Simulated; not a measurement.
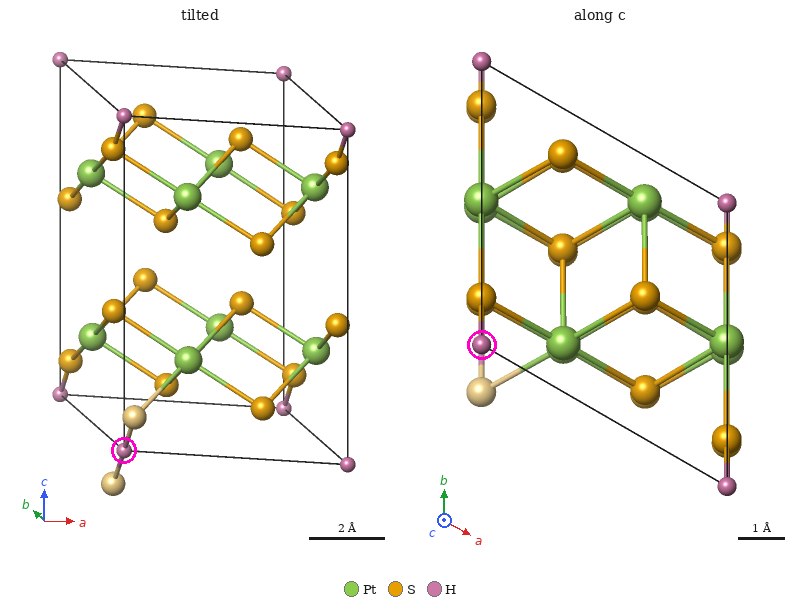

The crystal in a ball-and-stick representation, seen slightly off an axis and along the c axis. One simulation cell is outlined, and atoms on its boundary appear in each equivalent place. The neighbours of the ringed atom that lie outside the box are added in fainter colours.

Bond cut-offs: H–S up to 1.66 Å, Pt–S up to 3.01 Å (cut-off distances).

The composition is HPt$_{6}$S$_{12}$.

Question: Does the bonding give isolated units, chains, sheets or a framework?

Answer: The contacts within bonding distance build HPt6S12 layers parallel to (001).

Question: What element is marked by the ring, and how is it coordinated?

Answer: It is the only hydrogen atom in the cell, bonded to two S in a linear arrangement at about 1.6 Å.

Starting structure: a structure as deposited in the Crystallography Open Database, repeated into a supercell with a point defect put in. Later steps of the study changed the cell or its atoms. The atoms were relaxed in a fixed cell with the program, DFT PBE+D3(BJ), scalar-relativistic, plane waves, PAW.

Cost: the PBE+D3(BJ) relaxation behind this (19 atoms in its input) took 5.8 min of wall time on 4 threads of Arm Neoverse V1, with a peak memory of 1.4 GiB. Command: `dft run input.yaml --threads 4 --pin off --max-ram 8192MiB --backend cpu --events-out ev --progress --plain --runs-dir out`. The host was shared, so the time is rough. The program was a development build.
